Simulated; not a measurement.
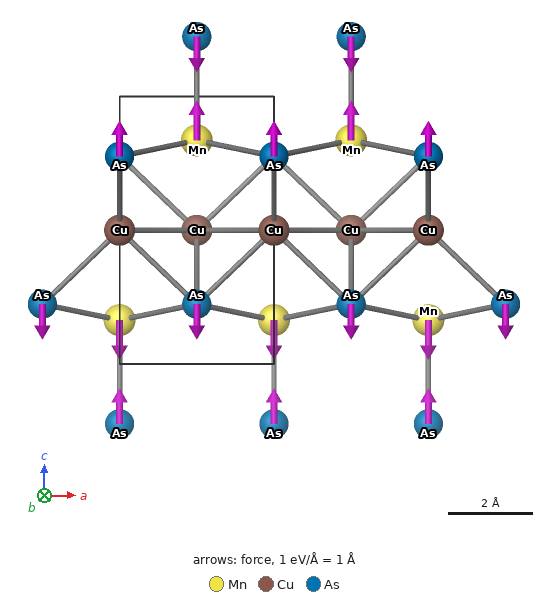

Starting geometry of crystalline MnCuAs (set up in P4/nmm) with the computed forces as purple arrows. Style: ball-and-stick. Shown: the cell of the calculation, repeated 2 × 1 × 1 with one cell outlined, along the b axis.

Case: no spin polarisation.

The calculation used an electronic-structure code, DFT PBE, scalar-relativistic, plane waves, PAW.

Input file:
```yaml
crystal:
  lattice:
    - [3.699491, 0.0, 0.0]
    - [0.0, 3.699491, 0.0]
    - [0.0, 0.0, 6.408422]
  atoms:
    - { symbol: Mn, position: [0.0, 0.5, 0.16402] }
    - { symbol: Mn, position: [0.5, 0.0, 0.83598] }
    - { symbol: Cu, position: [0.0, 0.0, 0.5] }
    - { symbol: Cu, position: [0.5, 0.5, 0.5] }
    - { symbol: As, position: [0.0, 0.5, 0.776246] }
    - { symbol: As, position: [0.5, 0.0, 0.223754] }
basis:
  ecutwfc: 420
kpoints:
  mp_grid: { grid: [10, 10, 6] }
hamiltonian:
  xc: pbe
scf:
  occupations: { method: gaussian, width: 0.1 }
  lower_state_search: "off"
output:
  forces: true
  stress: true
  eigenvalues: true
relax:
  adjacent_minimum: "off"
  f_tol: 0.01
  max_steps: 60
  cell: { stress_tol: 0.05 }
```

Command:
```bash
dft run input.yaml --threads 1 --pin off --max-ram 2560MiB --backend cpu --events-out ev --progress --plain --runs-dir out
```

### What follows when this structure is relaxed?

It isn't relaxed: the largest force vector, on Mn atoms, is 0.95 eV/Å. The atoms end up moving mostly along the starting forces (cosine between the two patterns 0.97). Over 5 accepted moves (6 points after the start) the energy falls by 116 meV per atom. Largest force component: 0.95 eV/Å at the start, 0.0032 eV/Å at the end. The pressure goes from −13.57 to 0.04 GPa. At 1 point the geometry stayed and the basis and grid were re-selected for the new cell (energy shift of 0.8 meV per atom at most each time). The largest moves relative to the cell, 0.12 Å, are those of Mn1 and Mn2. Mn1 goes along −c. By element the largest moves are Mn 0.12 Å, As 0.06 Å. Cu stays in place. Cell: a = b 3.699 → 3.481 Å (−5.9 %), c 6.408 → 6.447 Å (+0.6 %). Volume −11.0 %. Near-neighbour distances that change, for instance: Mn1–As5 2.485 → 2.312 Å, Cu3–Cu4 2.616 → 2.461 Å, Mn1–As6 2.644 → 2.501 Å, Cu3–As5 2.560 → 2.536 Å. Among the angles between lasting bonds that change: As6–Mn1–As6 163.3° → 159.5°. The space group stays P4/nmm (No. 129). Cost: 4 min on 1 thread of Arm Neoverse V1, on a shared host, peak memory 0.55 GiB.
